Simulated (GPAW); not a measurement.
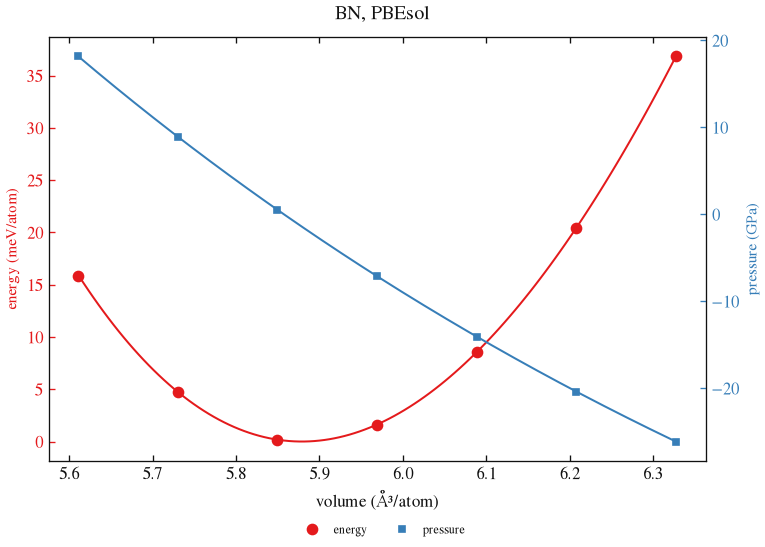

Figure. Energy and pressure against volume for BN, space group P6_3mc (No. 186).

A third-order Birch–Murnaghan fit gives V0 = 5.88 Å³/atom, B0 = 388 GPa and B′ = 3.7. The energy is 15.88 meV/atom at volume 5.6110 Å³/atom and 36.84 meV/atom at 6.3273 Å³/atom; the lowest computed point is at volume 5.8497 Å³/atom (0.17 meV/atom), in a single well. The pressure falls from 18.16 GPa at volume 5.6110 Å³/atom to −26.13 GPa at 6.3273 Å³/atom, and changes sign near 5.86 Å³/atom.

Calculation (GPAW 26.7.0): PAW DFT in plane waves, on a grid or in atomic orbitals, no spin polarisation; energies at scaled volumes of the given cell, shape and fractions fixed, counted from the fit's minimum, third-order Birch-Murnaghan fit. Level: PBEsol.

| setting | value |
| --- | --- |
| k mesh | 12×12×6 |
| occupations | Fermi–Dirac |
| smearing width | 0.05 eV |
| potentials | PAW data sets made by gpaw setup for the functional |
| wave cutoff | 800 eV |
| program settings | basis pw |

Cell as given: a = 2.554 Å, b = 2.554 Å, c = 4.227 Å, α = 90.00°, β = 90.00°, γ = 120.00°; 4 atoms.

Caveats: the atomic fractions, and in a volume scan the shape, are frozen while scaling, which makes layered, chain and framework solids too stiff.

Cost: the PBEsol equation of state behind this (4 atoms in its input) took 5 min of wall time on one thread of Intel Xeon Platinum 8259CL (Skylake/Cascade Lake). The host was shared, so the time is rough.
